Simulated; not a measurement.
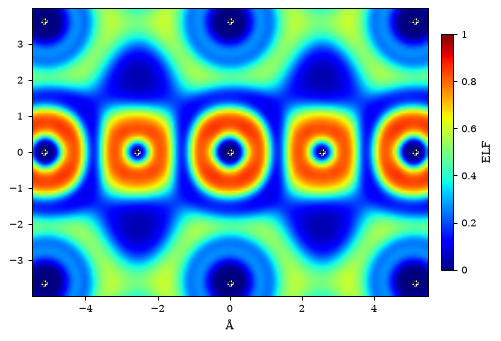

The electron localisation function on a plane through atoms (crosses mark nuclei in the plane).

Level of theory: DFT r2SCAN, scalar-relativistic, plane waves, PAW.

Candidates:
A. LaSb₂, a = 6.41 Å, b = 6.29 Å, c = 19.28 Å, α = 90.00°, β = 90.00°, γ = 90.00°. Space group Cmce; a structure from a database of computed crystals, not necessarily the ambient phase; started from the LaSb2 prototype, which need not be the ambient phase; changed on purpose from its base cell (volume × 1.040); computed pressure about −2 GPa in this cell.
B. La₃InN, a = 5.14 Å, b = 5.14 Å, c = 5.14 Å, α = 90.00°, β = 90.00°, γ = 90.00°. Space group Pmm2; started from the antiperovskite prototype; changed on purpose from its base cell (atom 3 (La) moved 0.2 A along x); not relaxed (largest force 0.7 eV/Å); computed without spin polarisation.

Which candidate gave the map?

Answer. Candidate B: La₃InN on the (11̄0) plane of the conventional cell, which holds La, In and N. La–N (2.57 Å): the ELF is about 0.20 at the midpoint: no localised pair shows between them. La–In (3.63 Å): the ELF is about 0.30 at the midpoint and 0.15 at its lowest between the atoms: no shared electron pair shows on this line.

Wall-clock times: r2SCAN single point (5 atoms), 25 s on 4 threads of Arm Neoverse V1; r2SCAN fixed-volume relaxation (12 atoms), 4.9 min on 4 threads of Arm Neoverse N1. Each time covers all that its run computed. The hosts were shared, so the times are rough. The program was a development build.
